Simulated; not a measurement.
```cif
data_structure
_symmetry_space_group_name_H-M 'P 1'
_symmetry_Int_Tables_number 1
_cell_length_a 3.9096
_cell_length_b 3.9096
_cell_length_c 6.1110
_cell_angle_alpha 90.000
_cell_angle_beta 90.000
_cell_angle_gamma 90.000
_cell_volume 93.41
loop_
_atom_site_label
_atom_site_type_symbol
_atom_site_fract_x
_atom_site_fract_y
_atom_site_fract_z
_atom_site_occupancy
Mn1 Mn 0.00000 0.00000 0.00000 1
Mn2 Mn 0.50000 0.50000 0.50000 1
Se1 Se 0.00000 0.50000 0.25000 1
Se2 Se 0.50000 0.00000 0.75000 1
```

Space group I-4m2; changed on purpose from its base cell (strain -0.050 along x and y, +0.050 along z, atoms carried along); spin-polarised.

These are results of DFT PBEsol, scalar-relativistic, plane waves, PAW, not measurements.

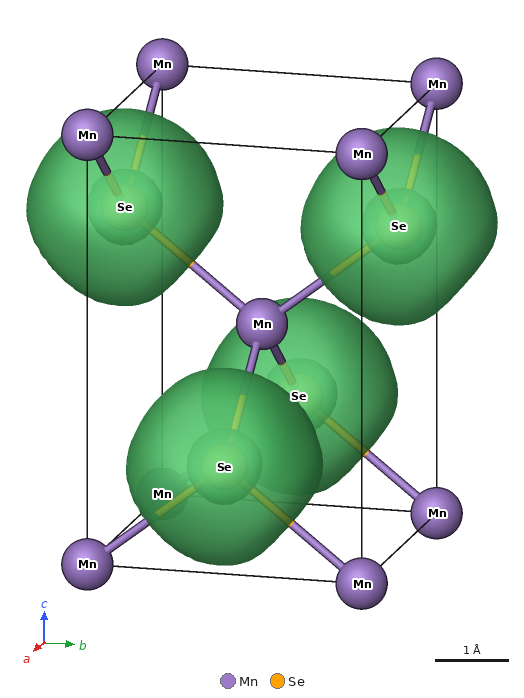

MnSe. Isosurface of the electron localisation function at 0.6 (green), seen slightly off an axis. Core shells and regions of very low density are left out. Sticks mark near contacts.

Core electrons are frozen (PAW), and the valence fields are smoothed inside the atomic spheres.

### Identify the bonds, lone pairs and shells in this picture.

The ELF exceeds this value in two regions wrapped around Se (the valence shell of each), counted in one cell of 4 atoms. Any copies at cell faces, edges or corners count once.

Values along some short contacts:
Mn–Se (2.48 Å): the ELF is about 0.55 at the midpoint.

### Does the calculation give a band gap?

It has no gap at the Fermi level in this calculation; for some compounds with open d or f shells that is a failure of the functional, or of the magnetic order tried, and not a property.

The PBEsol single point behind this (2 atoms in its input) took 79 s (wall time) on one thread of Arm Neoverse V1, with a peak memory of 0.7 GiB. The command was `dft run input.yaml --threads 1 --pin off --max-ram 2560MiB --backend cpu --events-out ev --progress --plain --runs-dir out`. The host was shared, and the program was a development build.
